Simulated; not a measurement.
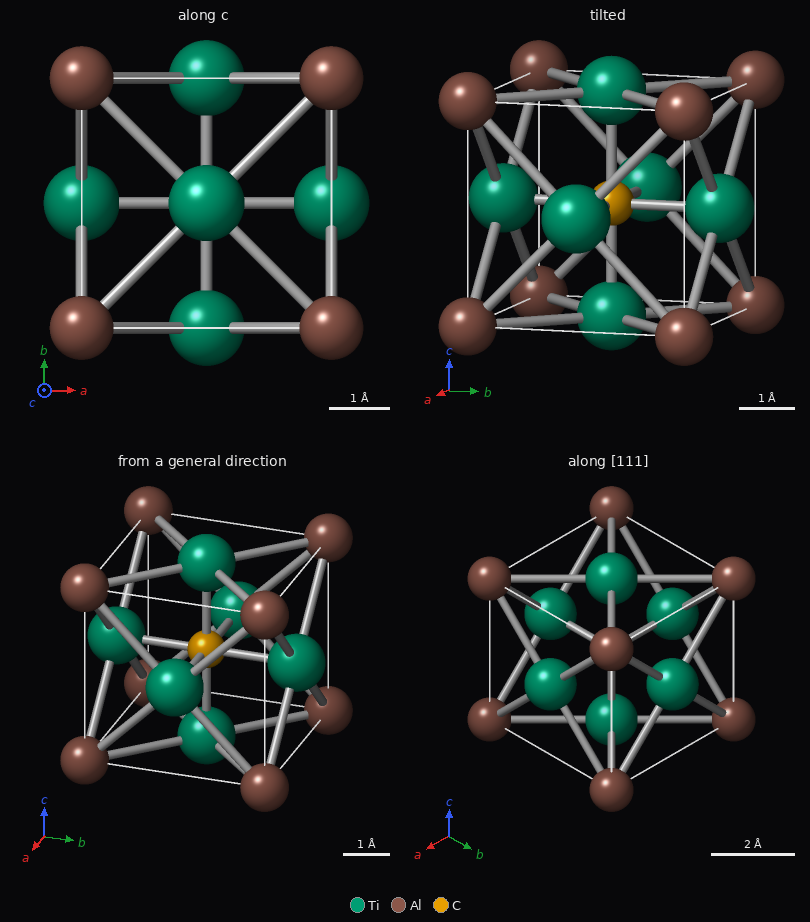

View along the c axis, slightly off an axis, from a general direction and along [111], drawn as a ball-and-stick model. Lines trace the edges of the conventional unit cell.

**Determine the stoichiometry.**

Ti$_{3}$AlC. The cell holds 3 Ti, 1 Al, 1 C, counting shared atoms by their share.

**Give the crystal system and centring.**

Primitive cubic.

**State the space group and its number.**

Pm-3m (No. 221), with Ti on 3c, Al on 1a and C on 1b.

**Which known structure type is this?**

Cubic antiperovskite.

The cell started as a structure listed in the Materials Project. Earlier steps of the study, as a rule a relaxation of our own, may have changed the cell and positions, so they can lie some per cent off the listed ones. It went into a calculation with the program.

The PBE single point behind this (5 atoms in its input) took 15 s of wall time on 2 threads of Intel Xeon at 2.5 GHz (Skylake/Cascade Lake), with a peak memory of 0.54 GiB. The host was shared, and the program was a development build.
